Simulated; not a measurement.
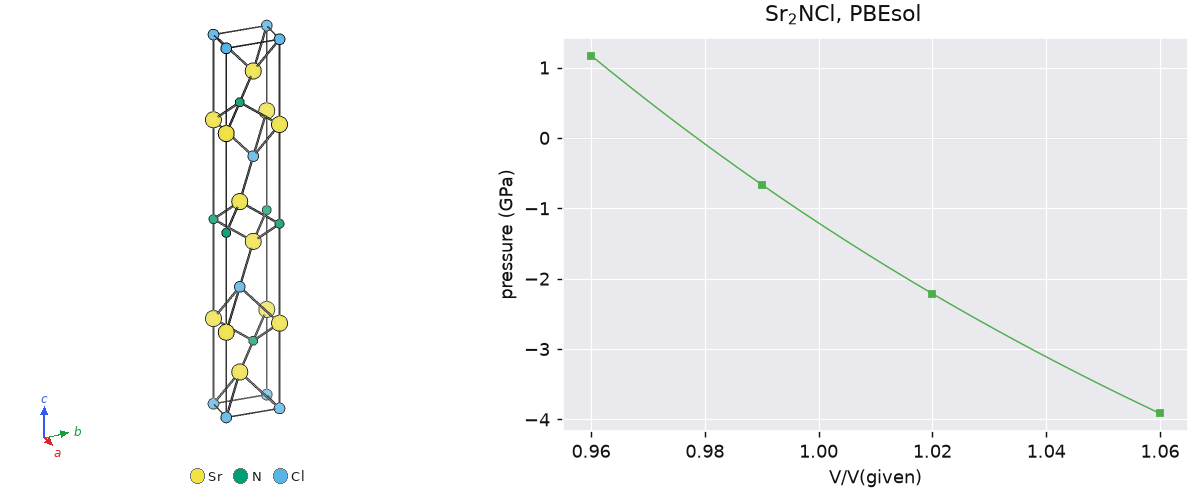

The plot gives the computed pressure against V/V(given) for Sr₂NCl, space group R-3m (No. 166). The conventional cell is drawn beside the plot.

The given structure:
```yaml
crystal:
  lattice:
    - [1.94430, 1.12250, 6.96590]
    - [-1.94430, 1.12250, 6.96590]
    - [0.00000, -2.24510, 6.96590]
  atoms:
    - { symbol: Sr, position: [0.23080, 0.23080, 0.23080] }
    - { symbol: Sr, position: [0.76920, 0.76920, 0.76920] }
    - { symbol: N, position: [0.50000, 0.50000, 0.50000] }
    - { symbol: Cl, position: [0.00000, 0.00000, 0.00000] }
```

Computed with an electronic-structure code: periodic Kohn-Sham DFT of a crystal at fixed atoms, scaled to the stated factor times the given cell; pressure positive in compression. Level: PBEsol.

```
       setting             value
        method  all-electron PAW
    relativity            scalar
        k mesh             9×9×9
   occupations       Fermi–Dirac
smearing width           0.02 eV
       nucleus          Gaussian
```

V(given) is 22.81 Å³/atom.

From this curve and the settings, what does the calculation give for the largest field gradient Vzz at the same points?

The largest field gradient Vzz falls from 3.133 1e21 V/m² at V/V(given) 0.96 to 3.041 1e21 V/m² at 1.06.

| V/V(given) | largest field gradient Vzz (1e21 V/m²) |
| --- | --- |
| 0.96 | 3.133 |
| 0.99 | 3.111 |
| 1.02 | 3.083 |
| 1.06 | 3.041 |

Note: the atomic fractions, and in a volume scan the shape, are frozen while scaling, which makes layered, chain and framework solids too stiff.

Time and hardware: 4 timed runs behind this (inputs of 4 atoms) took 20 to 21 s of wall time each, on one thread of Arm Neoverse V2. Launch command: `dft run input.yaml --threads 1 --pin off --max-ram 4096MiB --backend cpu --events-out ev --progress --plain --runs-dir out`. The hosts were shared with other jobs. The program was a development build.
